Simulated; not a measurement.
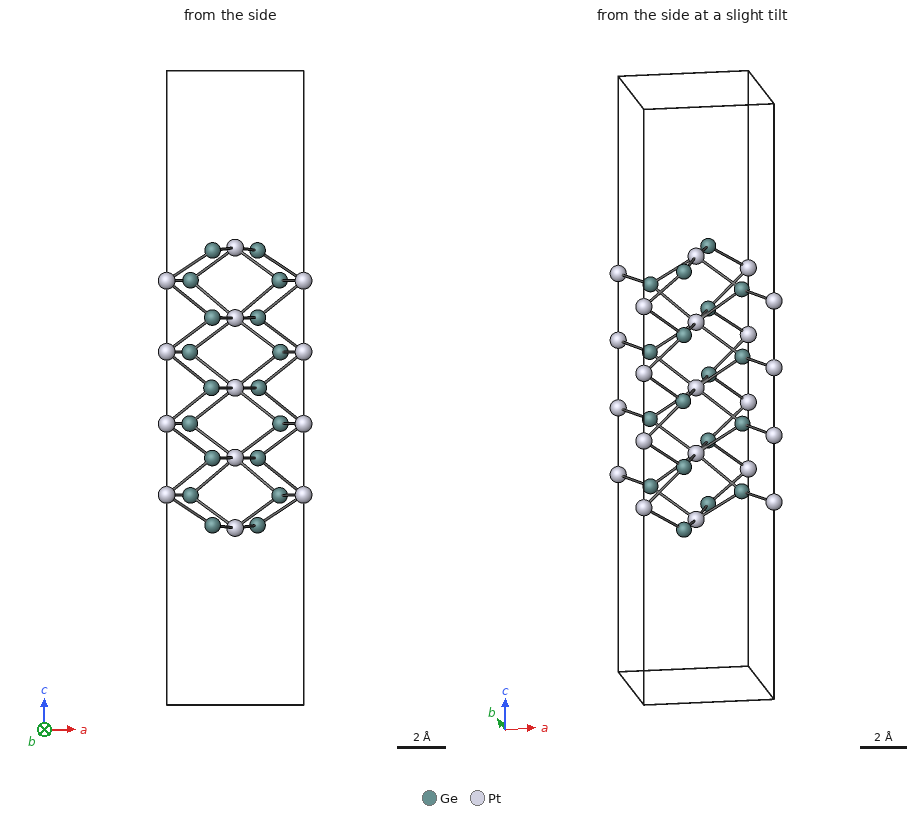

A ball-and-stick picture of a periodic slab, seen from the side and from the side at a slight tilt. The surface normal points up in side views; the box is the simulation cell.

The cell holds 18 Ge, 9 Pt. The slab was cut from bulk Ge2Pt (Pnnm).

### What is exposed at the top and at the bottom?

The top face ends in Ge and Pt, the bottom face in Ge and Pt. The two faces are alike.

### What is its extent along the surface normal?

About 12 Å from the lowest to the highest atom, with about 15 Å of vacuum to the next image.

### Go down through the slab and list the planes.

Nine planes: Ge2Pt / Ge2Pt / Ge2Pt / Ge2Pt / Ge2Pt / Ge2Pt / Ge2Pt / Ge2Pt / Ge2Pt.

### Which lattice plane is parallel to the surface?

(0 0 1).

Level of theory: DFT PBE, scalar-relativistic, plane waves, PAW. Settings were 420 eV cutoff, the zone sampled with 6×6×1 points, Gaussian smearing of 0.1 eV, no spin polarisation.

### Give the work function of each face.

4.56 eV on both faces.

Origin of the cell: a structure based on an entry of the Crystallography Open Database, from which, or from its relaxed cell, a slab was cut. The atoms were relaxed in a fixed cell with the program, DFT PBE, scalar-relativistic, plane waves, PAW.

Run time: the PBE relaxation behind this (27 atoms in its input) took 23 min of wall time on 4 threads of Arm Neoverse V1, with a peak memory of 6.3 GiB. The command was `dft run input.yaml --threads 4 --pin off --max-ram 10240MiB --backend cpu --events-out ev --progress --plain --runs-dir out`. The host was shared, so the time is rough. The program was a development build.
